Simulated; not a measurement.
# Nb$_{4}$N$_{3}$: one change and its effect

System: Nb$_{4}$N$_{3}$ (I4/mmm, 21 atoms in the cell).
Method of the first run: DFT PBE, scalar-relativistic, plane waves, PAW, no spin polarisation.

The structure derives from a Materials Project entry. Text and figures count atoms from 1; the logs count them from 0 in places.

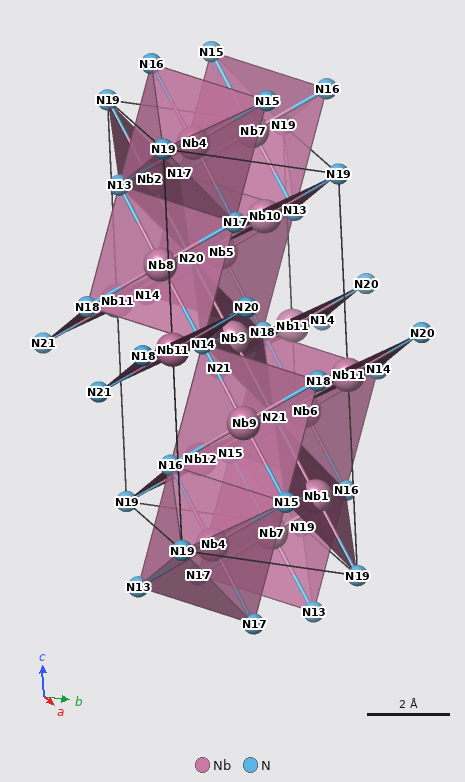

The structure as given in the input (polyhedral view of the cell of the calculation, seen slightly off an axis; polyhedra are completed across the faces of the cell; atoms are numbered from 1 in the order of the input). An atom can appear more than once, as a periodic image.

### Input, the first run
```yaml
crystal:
  lattice:
    - [2.2011877746, 2.2011877746, 4.3288002237]
    - [2.2011877746, 2.2011877746, -4.3288002237]
    - [-8.8047510984, 4.4023755492, 0.0]
  atoms:
    - { symbol: Nb, position: [0.8333333333, 0.8333333333, 0.1666666667] }
    - { symbol: Nb, position: [0.1666666667, 0.1666666667, 0.8333333333] }
    - { symbol: Nb, position: [0.5, 0.5, 0.5] }
    - { symbol: Nb, position: [0.745930412, 0.254069588, 1.0] }
    - { symbol: Nb, position: [0.0792637453, 0.5874029213, 0.6666666667] }
    - { symbol: Nb, position: [0.4125970787, 0.9207362547, 0.3333333333] }
    - { symbol: Nb, position: [0.254069588, 0.745930412, 1.0] }
    - { symbol: Nb, position: [0.5874029213, 0.0792637453, 0.6666666667] }
    - { symbol: Nb, position: [0.9207362547, 0.4125970787, 0.3333333333] }
    - { symbol: Nb, position: [0.6666666667, 0.6666666667, 0.8333333333] }
    - { symbol: Nb, position: [0.0, 1.0, 0.5] }
    - { symbol: Nb, position: [0.3333333333, 0.3333333333, 0.1666666667] }
    - { symbol: "N", position: [0.4166666667, 0.9166666667, 0.8333333333] }
    - { symbol: "N", position: [0.75, 0.25, 0.5] }
    - { symbol: "N", position: [0.0833333333, 0.5833333333, 0.1666666667] }
    - { symbol: "N", position: [0.5833333333, 0.0833333333, 0.1666666667] }
    - { symbol: "N", position: [0.9166666667, 0.4166666667, 0.8333333333] }
    - { symbol: "N", position: [0.25, 0.75, 0.5] }
    - { symbol: "N", position: [0.0, 0.0, 0.0] }
    - { symbol: "N", position: [0.3333333333, 0.3333333333, 0.6666666667] }
    - { symbol: "N", position: [0.6666666667, 0.6666666667, 0.3333333333] }
basis:
  ecutwfc: 420
kpoints:
  mp_grid: { grid: [4, 4, 4], shift: [0.5, 0.5, 0.5] }
hamiltonian:
  xc: pbe
scf:
  occupations: { method: fermi_dirac, width: 0.1293 }
output:
  forces: true
  stress: true
  eigenvalues: true
```

Command:
```bash
dft run input.yaml --threads 4 --pin off --max-ram 9216MiB --backend cpu --events-out ev --progress --plain --runs-dir out
```

Hardware: 4 threads of Intel Xeon @ 2.50GHz (Skylake/Cascade Lake), 189 GiB of memory available, shared host.

### Output, shortened to warnings, some set-up lines, iterations and results (the first run)
```
Basis set: ecut = 420 eV, 4891 PW (Γ), exchange–correlation on 72×72×144 points (8 copies of the dense FFT grid, shifted against one another)
Symmetry: 24 space group operations
k-points: 15 of 64
Initial density: superposition of atomic densities (neutral atoms: chi_scale 0, normalization atom), corrected by the library's trained network
[...]
SCF iter   1: F=—  HF=-58104.668301 eV  |F-HF|=—  |Δ(HF+E_count)|=         —  Δρ=7.44e-3  dr2=1.48e-1  ethr=1.77e-3  ⟨swp⟩=4.8  Hψ=6969  notcnv=0
SCF iter   2: F=—  HF=-58104.647443 eV  |F-HF|=—  |Δ(HF+E_count)|=   2.09e-2  Δρ=4.08e-3  dr2=4.04e-2  ethr=7.36e-5  ⟨swp⟩=1.0  Hψ=2145  notcnv=0
SCF iter   3: F=—  HF=-58104.641142 eV  |F-HF|=—  |Δ(HF+E_count)|=   6.30e-3  Δρ=6.79e-4  dr2=1.21e-3  ethr=2.01e-5  ⟨swp⟩=2.0  Hψ=2223  notcnv=0
SCF iter   4: F=—  HF=-58104.640921 eV  |F-HF|=—  |Δ(HF+E_count)|=   2.21e-4  Δρ=1.85e-4  dr2=8.78e-5  ethr=6.04e-7  ⟨swp⟩=2.0  Hψ=2462  notcnv=0
SCF iter   5: F=—  HF=-58104.641347 eV  |F-HF|=—  |Δ(HF+E_count)|=   4.26e-4  Δρ=6.12e-5  dr2=1.07e-5  ethr=4.37e-8  ⟨swp⟩=2.0  Hψ=2658  notcnv=0
SCF iter   6: F=—  HF=-58104.641345 eV  |F-HF|=—  |Δ(HF+E_count)|=   2.18e-6  Δρ=1.31e-5  dr2=7.24e-7  ethr=5.31e-9  ⟨swp⟩=2.0  Hψ=2620  notcnv=0
SCF iter   7: F=-58104.641345 eV  HF=-58104.641345 eV  |F-HF|=2.16e-8  |Δ(HF+E_count)|=   1.25e-7  Δρ=3.21e-6  dr2=3.71e-8  ethr=4.98e-11  ⟨swp⟩=6.1  Hψ=6497  notcnv=0
SCF 1 converged in 7 iterations: F = -58104.641345 eV  dr2 = 3.71e-8
SCF converged after 7 iterations
Free energy (F): -58104.641345 eV
Harris-Foulkes:  -58104.641345 eV  (|F-HF|=2.16e-8)
Internal energy: -58104.202316 eV  (E = F + TS)
E sigma→0 (E₀):  -58104.421831 eV
Entropy (-TS):   -0.439029 eV (-20.906 meV/atom)
Fermi energy:    19.113682 eV
--- Per-component energies (eV) ---
  E_band       = -436.307612
  E_kinetic    = 5929.618906
  E_local      = -9092.513530  (includes V_loc(G=0)·N_el)
  E_nonlocal   = 1828.511590
  E_hartree    = 2805.038874
  E_xc         = -2659.305284
  E_vxc        = -3260.091471  (∫ρ·V_xc dr)
  E_paw        = -38019.146343  (= ΣΔE_a)
  E_vpaw       = -1451.910215  (= ΣTr[D̂ρ^β])
  E_aug_tail   = 0.000931  (compensation charges beyond the density's cutoff)
  E_ewald      = -18896.407460
  E_smearing   = -0.439029  (= −TS)
  E_closure    = -0.000000  (closes the sum)
  Σ components = -58104.641345   (vs F -58104.641345, Δ=0.00e0)
--- Forces (eV/Å), atoms counted from 1 ---
  atom   1  Nb    -0.00000000     0.00000000     0.00000000
  atom   2  Nb     0.00000000     0.00000000    -0.00000000
  atom   3  Nb     0.00000000     0.00000000     0.00000000
  atom   4  Nb     0.00000000    -0.00000000    -0.02199058
  atom   5  Nb     0.00000000    -0.00000000    -0.02199058
  atom   6  Nb    -0.00000000     0.00000000    -0.02199058
  atom   7  Nb     0.00000000    -0.00000000     0.02199058
  atom   8  Nb     0.00000000    -0.00000000     0.02199058
  atom   9  Nb     0.00000000    -0.00000000     0.02199058
  atom  10  Nb    -0.00000000     0.00000000     0.00000000
  atom  11  Nb     0.00000000    -0.00000000     0.00000000
  atom  12  Nb     0.00000000    -0.00000000     0.00000000
  atom  13  N     -0.00000000    -0.00000000    -0.00000000
  atom  14  N     -0.00000000    -0.00000000    -0.00000000
  atom  15  N     -0.00000000    -0.00000000     0.00000000
  atom  16  N      0.00000000    -0.00000000     0.00000000
  atom  17  N      0.00000000    -0.00000000    -0.00000000
  atom  18  N     -0.00000000     0.00000000    -0.00000000
  atom  19  N      0.00000000     0.00000000     0.00000000
  atom  20  N      0.00000000     0.00000000     0.00000000
  atom  21  N     -0.00000000    -0.00000000    -0.00000000
  max |Σ_I F_I| component: 1.50e-17 eV/Å
--- Stress (GPa, compression-positive) ---
        0.370328      -0.207251       0.000000
       -0.207251       0.370328       0.000000
       -0.000000      -0.000000      -0.418829
  P = ⅓ Tr σ = 0.1073 GPa (1.073 kbar)
```

For the second run the input was changed thus:
```diff
-  occupations: { method: fermi_dirac, width: 0.1293 }
+  occupations: { method: fermi_dirac, width: 0.2327 }
```

What does this change do to the results?

The energy of the second run (smearing taken to zero) is 2.5 meV per atom higher, which measures how much it depends on this numerical setting. The pressure goes from 0.11 to 0.60 GPa. The free energy holds the term −TS of the smearing, so it falls as the width grows. The number of SCF iterations is the same.

### Output, shortened to warnings, some set-up lines, iterations and results (the second run)
```
Basis set: ecut = 420 eV, 4891 PW (Γ), exchange–correlation on 72×72×144 points (8 copies of the dense FFT grid, shifted against one another)
Symmetry: 24 space group operations
k-points: 15 of 64
Initial density: superposition of atomic densities (neutral atoms: chi_scale 0, normalization atom), corrected by the library's trained network
[...]
SCF iter   1: F=—  HF=-58105.186668 eV  |F-HF|=—  |Δ(HF+E_count)|=         —  Δρ=6.98e-3  dr2=1.29e-1  ethr=1.77e-3  ⟨swp⟩=5.1  Hψ=7458  notcnv=0
SCF iter   2: F=—  HF=-58105.170281 eV  |F-HF|=—  |Δ(HF+E_count)|=   1.64e-2  Δρ=3.97e-3  dr2=4.33e-2  ethr=6.44e-5  ⟨swp⟩=1.0  Hψ=2295  notcnv=0
SCF iter   3: F=—  HF=-58105.163480 eV  |F-HF|=—  |Δ(HF+E_count)|=   6.80e-3  Δρ=6.35e-4  dr2=1.02e-3  ethr=2.15e-5  ⟨swp⟩=2.0  Hψ=2476  notcnv=0
SCF iter   4: F=—  HF=-58105.163254 eV  |F-HF|=—  |Δ(HF+E_count)|=   2.26e-4  Δρ=1.94e-4  dr2=1.08e-4  ethr=5.05e-7  ⟨swp⟩=2.0  Hψ=2783  notcnv=0
SCF iter   5: F=—  HF=-58105.163242 eV  |F-HF|=—  |Δ(HF+E_count)|=   1.21e-5  Δρ=4.60e-5  dr2=8.27e-6  ethr=5.35e-8  ⟨swp⟩=2.0  Hψ=2705  notcnv=0
SCF iter   6: F=—  HF=-58105.163676 eV  |F-HF|=—  |Δ(HF+E_count)|=   4.34e-4  Δρ=1.09e-5  dr2=4.67e-7  ethr=4.11e-9  ⟨swp⟩=2.1  Hψ=2846  notcnv=0
SCF iter   7: F=-58105.163676 eV  HF=-58105.163676 eV  |F-HF|=1.70e-8  |Δ(HF+E_count)|=   8.71e-8  Δρ=2.43e-6  dr2=2.41e-8  ethr=4.98e-11  ⟨swp⟩=5.1  Hψ=6588  notcnv=0
SCF 1 converged in 7 iterations: F = -58105.163676 eV  dr2 = 2.41e-8
SCF converged after 7 iterations
Free energy (F): -58105.163676 eV
Harris-Foulkes:  -58105.163676 eV  (|F-HF|=1.70e-8)
Internal energy: -58103.575355 eV  (E = F + TS)
E sigma→0 (E₀):  -58104.369515 eV
Entropy (-TS):   -1.588321 eV (-75.634 meV/atom)
Fermi energy:    19.143904 eV
--- Per-component energies (eV) ---
  E_band       = -434.487143
  E_kinetic    = 5930.621040
  E_local      = -9094.536963  (includes V_loc(G=0)·N_el)
  E_nonlocal   = 1829.144117
  E_hartree    = 2806.266872
  E_xc         = -2659.289367
  E_vxc        = -3260.073940  (∫ρ·V_xc dr)
  E_paw        = -38019.374525  (= ΣΔE_a)
  E_vpaw       = -1452.174972  (= ΣTr[D̂ρ^β])
  E_aug_tail   = 0.000930  (compensation charges beyond the density's cutoff)
  E_ewald      = -18896.407460
  E_smearing   = -1.588321  (= −TS)
  E_closure    = 0.000000  (closes the sum)
  Σ components = -58105.163676   (vs F -58105.163676, Δ=0.00e0)
--- Forces (eV/Å), atoms counted from 1 ---
  atom   1  Nb     0.00000000    -0.00000000     0.00000000
  atom   2  Nb     0.00000000     0.00000000    -0.00000000
  atom   3  Nb     0.00000000    -0.00000000     0.00000000
  atom   4  Nb    -0.00000000     0.00000000     0.02484111
  atom   5  Nb    -0.00000000     0.00000000     0.02484111
  atom   6  Nb     0.00000000     0.00000000     0.02484111
  atom   7  Nb     0.00000000     0.00000000    -0.02484111
  atom   8  Nb     0.00000000    -0.00000000    -0.02484111
  atom   9  Nb    -0.00000000     0.00000000    -0.02484111
  atom  10  Nb     0.00000000    -0.00000000    -0.00000000
  atom  11  Nb     0.00000000     0.00000000     0.00000000
  atom  12  Nb     0.00000000     0.00000000     0.00000000
  atom  13  N      0.00000000     0.00000000     0.00000000
  atom  14  N      0.00000000    -0.00000000     0.00000000
  atom  15  N     -0.00000000     0.00000000    -0.00000000
  atom  16  N     -0.00000000     0.00000000     0.00000000
  atom  17  N     -0.00000000     0.00000000     0.00000000
  atom  18  N     -0.00000000     0.00000000     0.00000000
  atom  19  N      0.00000000     0.00000000     0.00000000
  atom  20  N      0.00000000     0.00000000     0.00000000
  atom  21  N     -0.00000000     0.00000000     0.00000000
  max |Σ_I F_I| component: 1.45e-17 eV/Å
--- Stress (GPa, compression-positive) ---
        0.724732      -0.064075      -0.000000
       -0.064075       0.724732      -0.000000
       -0.000000      -0.000000       0.362552
  P = ⅓ Tr σ = 0.6040 GPa (6.040 kbar)
```

### The two runs side by side

| quantity | the first run | the second run |
| --- | --- | --- |
| outcome | converged | converged |
| free energy per atom (eV) | −2766.8877 | −2766.9126 |
| energy per atom, smearing taken to zero (eV) | −2766.8772 | −2766.8747 |
| gap on the mesh (eV) | 0.00 | 0.00 |
| pressure (GPa) | 0.11 | 0.60 |
| largest force (eV/Å) | 0.022 | 0.025 |
| SCF iterations | 7 | 7 |
| irreducible k-points | 15 | 15 |
| plane waves at Γ | 4891 | 4891 |
| wall time (shared host) | 14 s | 12 s |

For both runs: The cell holds an odd number of electrons but the run has no spin polarisation.
